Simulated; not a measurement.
Consider Sn.

Space group Fd-3m; the calculation finds a residual pressure of about 4 GPa at this fixed cell.

```
CELL_PARAMETERS angstrom
6.46669 0.00000 0.00000
0.00000 6.46669 0.00000
0.00000 0.00000 6.46669
ATOMIC_POSITIONS crystal
Sn 0.50000 0.00000 0.00000
Sn 0.00000 0.50000 0.00000
Sn 0.00000 0.00000 0.50000
Sn 0.50000 0.50000 0.50000
Sn 0.75000 0.25000 0.25000
Sn 0.25000 0.75000 0.25000
Sn 0.25000 0.25000 0.75000
Sn 0.75000 0.75000 0.75000
```

Method: DFT PBE, scalar-relativistic, plane waves, PAW.

Question: Which states lie at the band edges, or at the Fermi level if it is a metal?

Answer: The calculation finds no gap at the Fermi level.
The states at the Fermi level: Sn 5p (80 %) and Sn 5s (20 %) by Löwdin projection on a minimal orbital set.

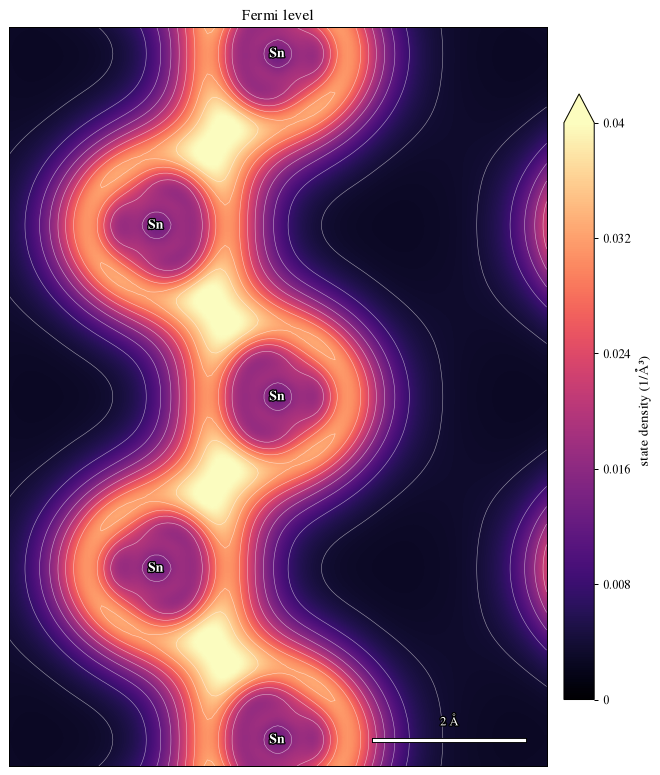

Computed densities of these states (window −0.25 to +0.25 eV about the Fermi level) on the (011) plane of the conventional cell.

In a PAW calculation such maps are meaningful between the atoms, not at the nuclei.

Cost of the run: 2.9 s on 1 thread of Arm Neoverse V2, on a shared host, peak memory 0.33 GiB.
